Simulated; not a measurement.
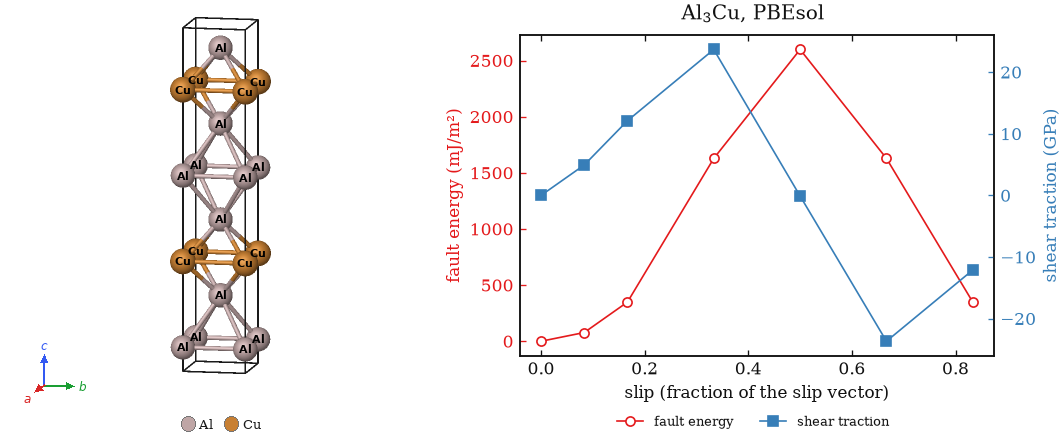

The plot gives the computed fault energy and shear traction against slip for Al₃Cu, space group P4/mmm (No. 123). The cell is drawn beside the plot.

Structure:
```
CELL_PARAMETERS angstrom
-2.77968 0.00000 0.00000
0.00000 -2.77968 0.00000
0.00000 0.00000 15.20591
ATOMIC_POSITIONS crystal
Al 0.00000 0.00000 0.06985
Al 0.00000 0.00000 0.56985
Al 0.50000 0.50000 0.93019
Al 0.50000 0.50000 0.43019
Al 0.50000 0.50000 0.20951
Al 0.50000 0.50000 0.70951
Cu 0.00000 0.00000 0.81985
Cu 0.00000 0.00000 0.31985
```

Calculation: rigid slide of a crystal across a plane by tilting cell vector c, one fault a cell, unrelaxed, by plane-wave density functional theory with PAW datasets, free energies less that of the undisturbed cell; scalar-relativistic. Level: PBEsol, no spin polarisation.

wave cutoff 420 eV; k mesh 17×17×3; occupations Gaussian; smearing width 0.15 eV; k shift (0, 0, 0) (mesh steps); start relaxed; height of the cut 0 (fraction of cell vector c); slip vector (1, -1) (multiples of cell vectors a and b).

The points at slip 0.6667 and 0.8333 follow from computed ones by symmetry.

Q: How high is the barrier to slip, and is there a metastable fault?

A: The highest fault energy among the points, a lower bound to the barrier to rigid slip along this vector, is 2600 mJ/m² at slip 0.5; no local minimum, hence no metastable fault, shows among the points.

Q: What does the shear traction do across the range?

A: It goes from 0.00 GPa at slip 0.0000 to −12.11 GPa at 0.8333, not monotonically, with a high of 23.67 GPa at 0.3333 and a low of −23.67 GPa at 0.6667.

Cost: 5 of the runs behind this (PBEsol single point; inputs of 8 atoms) took 14 to 74 s of wall time each (median 48 s), on 2 threads of Arm Neoverse V2. Launch command: `dft run input.yaml --threads 2 --pin off --max-ram 5120MiB --backend cpu --events-out ev --progress --plain --runs-dir out`. The hosts were shared, so the times are rough. The program was a development build.
